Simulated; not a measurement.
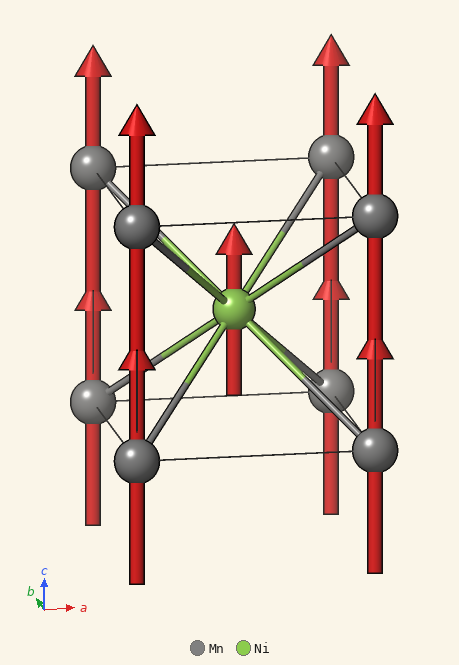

Crystal structure, ball-and-stick style, seen slightly off an axis. The box is the simulation cell; atoms on or close to its faces, edges and corners are drawn wherever they repeat. Arrows are the site magnetic moments above 0.25 μB; longer means larger, and red and blue are up and down (without spin-orbit coupling the axis itself is arbitrary).

This is the state reached for MnNi. Calculation details: DFT PBEsol, scalar-relativistic, plane waves, PAW; plane waves to 420 eV, k-mesh 14×14×14, Gaussian smearing of 0.1 eV, collinear spins.

Question: Read the magnetic state from the picture.

Answer: Ferromagnetic (within this cell). Site moments: 1 Mn +3.3 μB and 1 Ni +0.8 μB. The net spin moment of the whole cell is 4.3 μB.

The model was built from a structure listed in the Materials Project. It was relaxed with DFT PBEsol, scalar-relativistic, plane waves, PAW under a constraint or pressure on the cell, so some stress remains.

Timing: the run behind this (2 atoms in its input) took 1.7 min (wall time) on one thread (processor not recorded). The command was `dft run input.yaml --threads 1 --pin off --max-ram 1331MiB --backend cpu --events-out ev --progress --plain --runs-dir out`. The program was a development build.
